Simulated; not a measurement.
**Run report: BaMg$_{2}$Sb$_{2}$, band-structure calculation**

BaMg$_{2}$Sb$_{2}$ (P-3m1, 5 atoms in the cell), computed with DFT LDA, scalar-relativistic, plane waves, PAW, no spin polarisation.

The structure derives from an entry of the Crystallography Open Database. Figures and captions count atoms from 1; the log counts them from 0 in places.

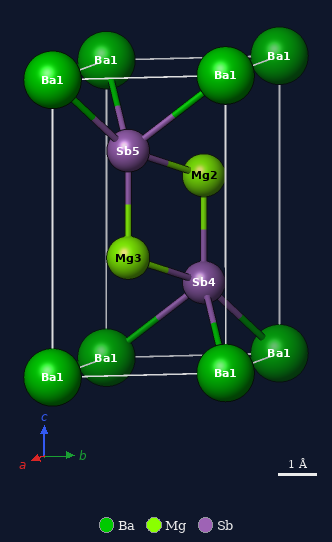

The structure as given in the input (ball-and-stick view of the cell of the calculation, seen slightly off an axis; atoms are numbered from 1 in the order of the input). An atom can appear more than once, as a periodic image. Near neighbours in the periodic cell (some may lie outside the picture): Ba has 6 Sb at 3.44 Å; Mg has 4 Sb at 2.86 to 2.87 Å; Sb has 3 Ba at 3.44 Å and 4 Mg at 2.86 to 2.87 Å.

**Key numbers**

- outcome: converged
- space group (tolerance 0.01 Å): P-3m1 (164)
- electrons treated: 60
- free energy: −22258.5194 eV
- Fermi energy: 7.535 eV
- gap on the k-point mesh: 0.79 eV
- gap on the band path: 0.79 eV
- pressure: −0.01 GPa
- largest force (length of the vector): 0.002 eV/Å
- hardware: 1 thread of Arm Neoverse V1, 24 GiB of memory available, shared host
- wall time: 92 s
- peak memory: 0.65 GiB

**Remarks**

Spin-orbit coupling is left out, which matters for Sb.

**The input**
```yaml
crystal:
  lattice:
    - [4.7077226063, 0.0, 0.0]
    - [-2.3538613032, 4.077007371, 0.0]
    - [0.0, 0.0, 7.9642707781]
  atoms:
    - { symbol: Ba, position: [0.0, 0.0, 0.0] }
    - { symbol: Mg, position: [0.3333333333, 0.6666666667, 0.6250472812] }
    - { symbol: Mg, position: [0.6666666667, 0.3333333333, 0.3749527188] }
    - { symbol: Sb, position: [0.3333333333, 0.6666666667, 0.2649346058] }
    - { symbol: Sb, position: [0.6666666667, 0.3333333333, 0.7350653942] }
basis:
  ecutwfc: 420
kpoints:
  mp_grid: { grid: [6, 6, 4] }
  band_path:
    path:
      - [[0.0, 0.0, 0.0], [0.5, 0.0, 0.0], [0.33333333, 0.33333333, 0.0], [0.0, 0.0, 0.0], [0.0, 0.0, 0.5], [0.5, 0.0, 0.5], [0.33333333, 0.33333333, 0.5], [0.0, 0.0, 0.5]]
      - [[0.5, 0.0, 0.5], [0.5, 0.0, 0.0]]
      - [[0.33333333, 0.33333333, 0.5], [0.33333333, 0.33333333, 0.0]]
    npoints: 14
hamiltonian:
  xc: lda
scf:
  occupations: { method: gaussian, width: 0.02 }
  n_extra_bands: 12
output:
  forces: true
  stress: true
  eigenvalues: true
  populations: true
  dos: { projected: true, de: 0.02, nscf_kmesh: { grid: [9, 9, 6] } }
  bader: true
  write_density: true
  write_potential: true
  elf: true
  volumetric_format: npy
```

Command:
```bash
dft run input.yaml --threads 1 --pin off --max-ram 2560MiB --backend cpu --events-out ev --progress --plain --runs-dir out
```

**What the program printed**
```
scf.n_extra_bands = 12 over 30 filled bands (N_el = 60.0): the run solves 42 bands
Engine: dft, aarch64-unknown-linux-gnu
Pseudopotentials: kind: paw
Pseudopotential: Ba, paw, valence charge 10, recommended cutoff 420 eV (normal), Ba.paw
Pseudopotential: Mg, paw, valence charge 10, recommended cutoff 420 eV (normal), Mg.paw
Pseudopotential: Sb, paw, valence charge 15, recommended cutoff 420 eV (normal), Sb.paw
Functional definition: SPW92
  exchange = slater_x
  correlation = pw_c
Crystal: 5 atoms, lattice volume = 152.862 Å³
Basis set: ecut = 420 eV, 2973 PW (Γ)
Bands: 42, of which v1, the nominal top of the filled ones, is band 30 counted from 1 (29 counted from 0)
Symmetry: 12 space group operations
Space group: P-3m1 (ITA 164), of the structure as read, at distance tolerance 5.3e-5 Å
k-points: 24 of 144
Non-local potential: Ba, projectors of the file, l = 0: 3, l = 1: 2, l = 2: 2, l = 3: 2
Non-local potential: Mg, projectors of the file, l = 0: 3, l = 1: 2, l = 2: 1
Non-local potential: Sb, projectors of the file, l = 0: 2, l = 1: 2, l = 2: 2, l = 3: 2
PAW form: soft (Blöchl's): semilocal exchange-correlation on the pseudo side does not see the compensation charge
PAW frozen core: Ba, regenerated for the run's functional, and the local potential with it (the file was generated under x = pbe(κ = 0.804, μ = 0.2195149727645171), c = pbe(β = 0.06672455060314922))
PAW frozen core: Mg, regenerated for the run's functional, and the local potential with it (the file was generated under x = pbe(κ = 0.804, μ = 0.2195149727645171), c = pbe(β = 0.06672455060314922))
PAW frozen core: Sb, regenerated for the run's functional, and the local potential with it (the file was generated under x = pbe(κ = 0.804, μ = 0.2195149727645171), c = pbe(β = 0.06672455060314922))
PAW one-centre angular grid: Ba, 194 points (default); XC on 64 Gauss nodes
PAW one-centre angular grid: Mg, 110 points (default); XC on 64 Gauss nodes
PAW one-centre angular grid: Sb, 590 points (default); XC on 64 Gauss nodes
Initial density: superposition of atomic densities (neutral atoms: chi_scale 0, normalization atom), corrected by the library's trained network
Initial wavefunctions: pseudopotential atomic-orbital guess
Functional: x = slater, c = lda
SCF iter   1: F=—  HF=-22258.530819 eV  |F-HF|=—  |Δ(HF+E_count)|=         —  Δρ=5.97e-3  dr2=2.23e-2  ethr=1.77e-3  ⟨swp⟩=8.5  Hψ=5158  notcnv=0  defer=36
preconditioner: auto → Resta (q_TF=auto, 2.335 Å⁻¹)  ε∞=2.8  [insulator: Δε(μ)=0.785 eV  Ē_g=10.416 eV  σ=0.020 eV  W_gap=1.00  n_scr=34 (ndim 8)  ℏωp=14.1 eV  f_vac=0.021  D(μ)=0.00/eV (n_scr^D=0)  ε∞_Penn≈2.8]
SCF iter   2: F=—  HF=-22258.520432 eV  |F-HF|=—  |Δ(HF+E_count)|=   1.04e-2  Δρ=2.53e-3  dr2=5.20e-3  ethr=3.71e-5  ⟨swp⟩=2.8  Hψ=2146  notcnv=0  defer=132
SCF iter   3: F=—  HF=-22258.519443 eV  |F-HF|=—  |Δ(HF+E_count)|=   9.89e-4  Δρ=5.58e-4  dr2=5.90e-4  ethr=8.67e-6  ⟨swp⟩=2.1  Hψ=1709  notcnv=0  defer=132
SCF iter   4: F=—  HF=-22258.519421 eV  |F-HF|=—  |Δ(HF+E_count)|=   2.11e-5  Δρ=1.96e-4  dr2=2.16e-4  ethr=9.83e-7  ⟨swp⟩=2.0  Hψ=1552  notcnv=0  defer=132
SCF iter   5: F=—  HF=-22258.519389 eV  |F-HF|=—  |Δ(HF+E_count)|=   3.29e-5  Δρ=4.34e-5  dr2=4.95e-6  ethr=3.60e-7  ⟨swp⟩=2.0  Hψ=1134  notcnv=0  defer=132
SCF iter   6: F=—  HF=-22258.519391 eV  |F-HF|=—  |Δ(HF+E_count)|=   2.40e-6  Δρ=1.54e-5  dr2=4.06e-7  ethr=8.24e-9  ⟨swp⟩=2.1  Hψ=1234  notcnv=0  defer=132
SCF iter   7: F=-22258.519391 eV  HF=-22258.519391 eV  |F-HF|=1.95e-8  |Δ(HF+E_count)|=   6.77e-8  Δρ=3.21e-6  dr2=4.19e-8  ethr=1.67e-10  ⟨swp⟩=18.2  Hψ=9489  notcnv=0
SCF 1 converged in 7 iterations: F = -22258.519391 eV  dr2 = 4.19e-8
  greatest PAW one-centre occupation: 1.000 electrons in one spin orbital (limit 2), on the Mg atom at site 2 (counted from 0), in its partial waves of l = 1
```

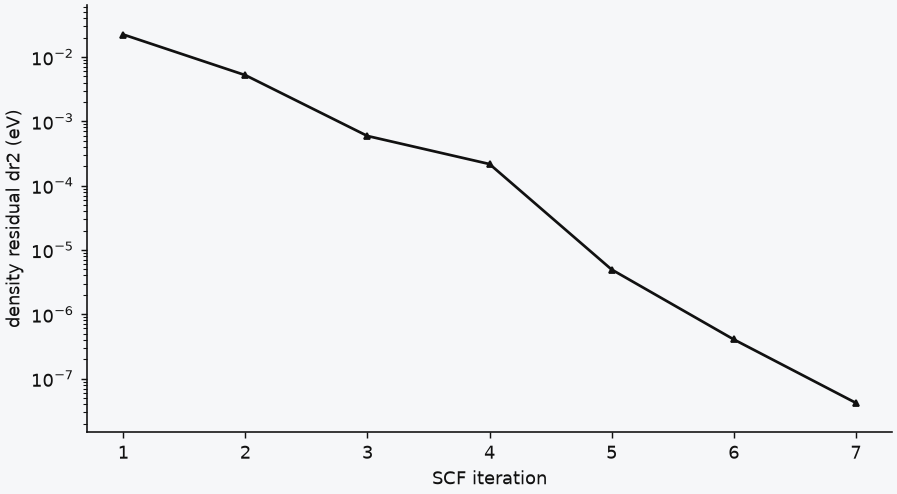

Convergence of the self-consistent field: density residual dr2 against the SCF iteration. The residual falls at every step.

```
NSCF: frozen V_eff on 129 k-points
NSCF: frozen V_eff on 62 k-points
SCF converged after 7 iterations
Free energy (F): -22258.519391 eV
Harris-Foulkes:  -22258.519391 eV  (|F-HF|=1.95e-8)
Internal energy: -22258.519391 eV  (E = F + TS)
E sigma→0 (E₀):  -22258.519391 eV
Fermi energy:    7.534743 eV
--- Per-component energies (eV) ---
  E_band       = -1121.361220
  E_kinetic    = 742.032541
  E_local      = -7414.190094  (includes V_loc(G=0)·N_el)
  E_nonlocal   = 987.937021
  E_hartree    = 3032.105121
  E_xc         = -502.017751
  E_vxc        = -407.843394  (∫ρ·V_xc dr)
  E_paw        = -14457.136174  (= ΣΔE_a)
  E_vpaw       = -1093.509928  (= ΣTr[D̂ρ^β])
  E_aug_tail   = -0.000006  (compensation charges beyond the density's cutoff)
  E_ewald      = -4648.951170
  E_core_change = 1.701121  (= ΣΔE_core)
  E_smearing   = -0.000000  (= −TS)
  E_closure    = 0.000000  (closes the sum)
  Σ components = -22258.519391   (vs F -22258.519391, Δ=0.00e0)
--- Forces (eV/Å), atoms counted from 1 ---
  atom   1  Ba     0.00000000     0.00000000     0.00000000
  atom   2  Mg    -0.00000000     0.00000000    -0.00057088
  atom   3  Mg     0.00000000    -0.00000000     0.00057088
  atom   4  Sb    -0.00000000     0.00000000     0.00226838
  atom   5  Sb     0.00000000    -0.00000000    -0.00226838
  max |Σ_I F_I| component: 3.24e-17 eV/Å
--- Stress (GPa, compression-positive) ---
       -0.008951      -0.000000      -0.000000
       -0.000000      -0.008951      -0.000000
       -0.000000      -0.000000      -0.016183
  P = ⅓ Tr σ = -0.0114 GPa (-0.114 kbar)
--- Band table (eV; the first three rows and the last of 24) ---
  k-point 0: bands = ["-67.9176", "-67.9170", "-35.3468", "-35.3441", "-35.3441", "-35.3429", "-35.3404", "-35.3404", "-20.4501", "-20.4501", "-20.4495", "-20.4495", "-20.4427", "-20.4419", "-20.4297", "-20.4297", "-20.4294", "-20.4294", "-20.3698", "-5.7884", "-5.4767", "-5.4767", "-2.2625", "-1.1308", "3.5516", "6.1160", "6.1160", "7.1242", "7.1392", "7.1392", "8.6981", "8.7448", "9.3305", "9.8251", "9.8251", "10.2295", "10.2295", "11.1166", "11.1166", "12.5924", "12.8205", "14.5986"]
  k-point 1: bands = ["-67.9176", "-67.9170", "-35.3468", "-35.3441", "-35.3441", "-35.3429", "-35.3404", "-35.3404", "-20.4502", "-20.4502", "-20.4494", "-20.4494", "-20.4427", "-20.4418", "-20.4297", "-20.4297", "-20.4294", "-20.4294", "-20.3698", "-5.7941", "-5.4767", "-5.4767", "-2.1239", "-1.3256", "3.8962", "6.2196", "6.2196", "6.2242", "6.9293", "6.9293", "8.6426", "9.4373", "9.7104", "9.7104", "9.7999", "10.6084", "10.6084", "11.5215", "11.5215", "12.0540", "13.3609", "13.3609"]
  k-point 2: bands = ["-67.9176", "-67.9170", "-35.3468", "-35.3441", "-35.3441", "-35.3429", "-35.3404", "-35.3404", "-20.4503", "-20.4503", "-20.4493", "-20.4493", "-20.4427", "-20.4418", "-20.4297", "-20.4297", "-20.4295", "-20.4295", "-20.3699", "-5.7997", "-5.4767", "-5.4767", "-1.8313", "-1.6707", "4.5029", "5.3199", "6.4422", "6.4422", "6.6141", "6.6141", "8.6205", "9.5403", "9.6067", "9.6067", "10.8492", "11.3849", "11.3849", "11.6822", "11.6822", "11.8607", "12.7856", "12.7856"]
  k-point 23: bands = ["-67.9173", "-67.9173", "-35.3464", "-35.3464", "-35.3447", "-35.3407", "-35.3407", "-35.3399", "-20.4987", "-20.4500", "-20.4498", "-20.4498", "-20.4409", "-20.4409", "-20.4305", "-20.4295", "-20.4294", "-20.4294", "-20.2989", "-5.7273", "-5.7273", "-5.6094", "-1.2108", "-1.2108", "3.9070", "3.9070", "4.7960", "5.1057", "5.8176", "5.8176", "9.2305", "9.2305", "10.7386", "10.8157", "11.7987", "11.7987", "12.4325", "12.4325", "12.9458", "13.2017", "13.5155", "13.5155"]
--- Löwdin populations: 5 sites ---
  site symbol       q [e]
     0     Ba      8.4434
     1     Mg      8.7269
     2     Mg      8.7269
     3     Sb     16.7196
     4     Sb     16.7196
  spilling = 0.011062 (of n_electrons = 60.000000)
--- Bader charges: 5 sites ---
  site symbol  charge [e]  shift [e]
     0     Ba      1.1881     0.0000
     1     Mg      1.4184     0.0001
     2     Mg      1.4184     0.0001
     3     Sb     -2.0124     0.0001
     4     Sb     -2.0125     0.0001
  estimated error of the sums over rays = 5.1e-4 e
```

**File bader_charges.tsv**
```
# site	symbol	x_ang	y_ang	z_ang	partial_charge_e	electrons	volume_ang3	relative_density_drop	shared_charge_e	partial_wave_shift_e
# quadrature_error_electrons = 5.1e-4
0	Ba	0.0000	0.0000	0.0000	1.18814	54.81186	29.14	-	1.18814	0.00000
1	Mg	0.0000	2.7180	4.9780	1.41839	10.58161	9.06	-	1.41839	0.00013
2	Mg	2.3539	1.3590	2.9862	1.41838	10.58162	9.06	-	1.41838	0.00013
3	Sb	0.0000	2.7180	2.1100	-2.01241	53.01241	52.80	-	-2.01241	0.00013
4	Sb	2.3539	1.3590	5.8543	-2.01250	53.01250	52.80	-	-2.01250	0.00013
```

**File populations.tsv**
```
# site	symbol	l	j	q
# orbitals = lowdin
# n_electrons = 60.000000
# spilling = 0.011062
0	Ba	0_5S	-	1.967809
0	Ba	0_6S	-	0.500413
0	Ba	1_5P	-	5.975168
1	Mg	0_2S	-	1.997145
1	Mg	0_3S	-	0.729847
1	Mg	1_2P	-	5.999894
2	Mg	0_2S	-	1.997145
2	Mg	0_3S	-	0.729847
2	Mg	1_2P	-	5.999894
3	Sb	0_5S	-	1.793709
3	Sb	1_5P	-	4.928131
3	Sb	2_4D	-	9.997728
4	Sb	0_5S	-	1.793709
4	Sb	1_5P	-	4.928131
4	Sb	2_4D	-	9.997728
```

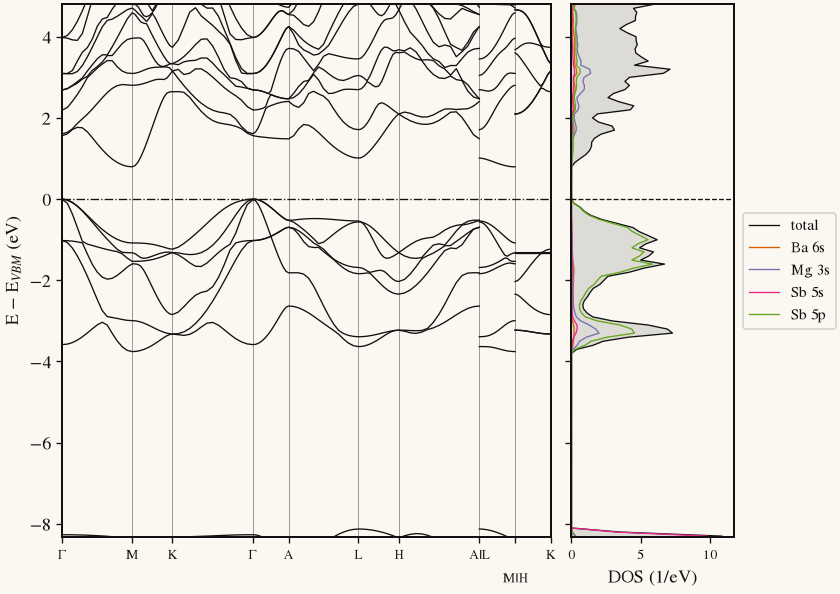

Band structure along Γ–M–K–Γ–A–L–H–A|L–M|H–K and density of states (projected on Löwdin-orthogonalised atomic shells), with energies from the valence-band top. There is a gap of 0.79 eV on this path, indirect, from Γ to M.

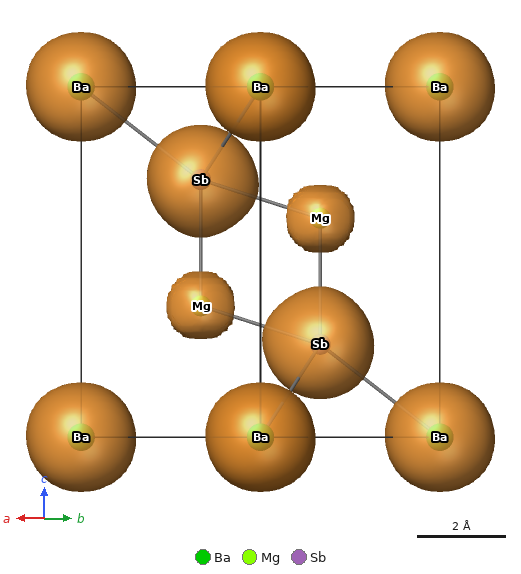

Isosurface of the valence pseudo-density at 0.3 e/Å³ (orange), seen along [110]. Sticks mark near contacts. The outline is the cell set on symmetry axes. At this value the density breaks into separate islands; it holds about 80 % of the electrons treated as valence (semicore included). It is pinched off along the Mg–Sb (2.86 Å) and Ba–Sb (3.44 Å) contacts. On the grid the lowest density along these lines, outside the cores, is 0.18 e/Å³ (Mg–Sb, 2.86 Å) and 0.14 e/Å³ (Ba–Sb, 3.44 Å). The fields are those of the smooth PAW valence density.

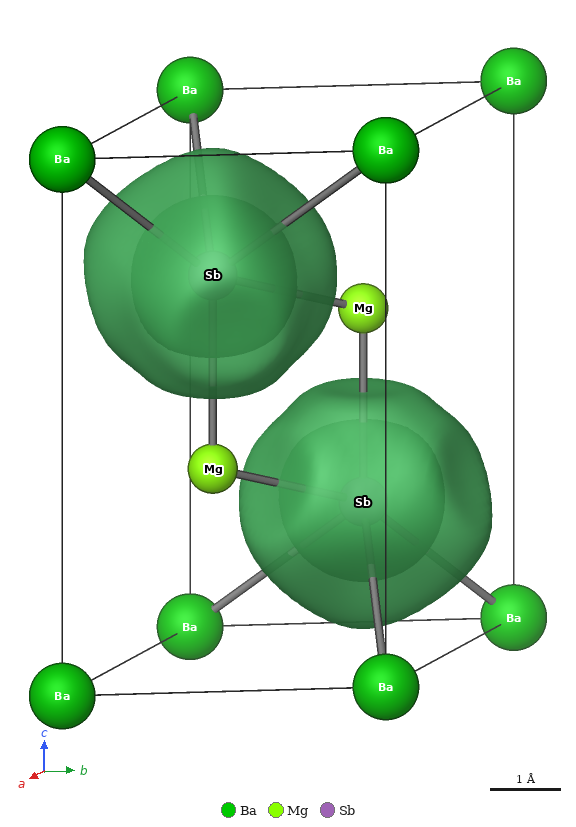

Isosurface of the ELF at 0.55 (green), seen at an oblique angle. Only the valence region is drawn (cores and ρ < 0.01 e/Å³ removed). Sticks mark near contacts. The outline is the cell set on symmetry axes. Values along some short contacts: Mg–Sb (2.86 Å): the ELF is about 0.75 at the midpoint. Ba–Sb (3.44 Å): the ELF peaks at about 0.60 in the valence shell of Sb, 1.3 Å from its nucleus, and drops to about 0.15 between the two atoms, as expected for ionic bonding with no shared pair.

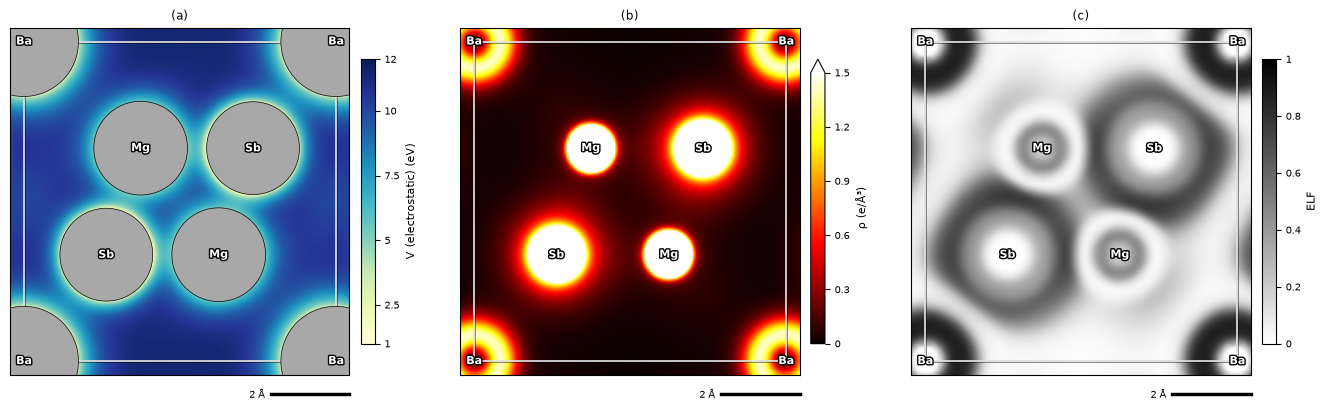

(a) electrostatic potential (local pseudopotential plus Hartree) felt by an electron; (b) valence electron density; (c) electron localisation function on the (110) plane of the conventional cell. Grey discs, where drawn, cover atomic cores. Mg–Sb (2.86 Å): ρ is about 0.26 e/Å³ halfway; the ELF is about 0.75 at the midpoint. Away from the nuclei the density in this plane falls to 0.01 e/Å³ at its lowest. The strong features right at Ba lie inside the PAW spheres (semicore, d or f shells) and say nothing about bonding. Outside the cores the potential energy rises away from the atoms and is highest about 2.7 Å from the nearest atoms; outside the discs it spans about 9 eV, and its zero is arbitrary.
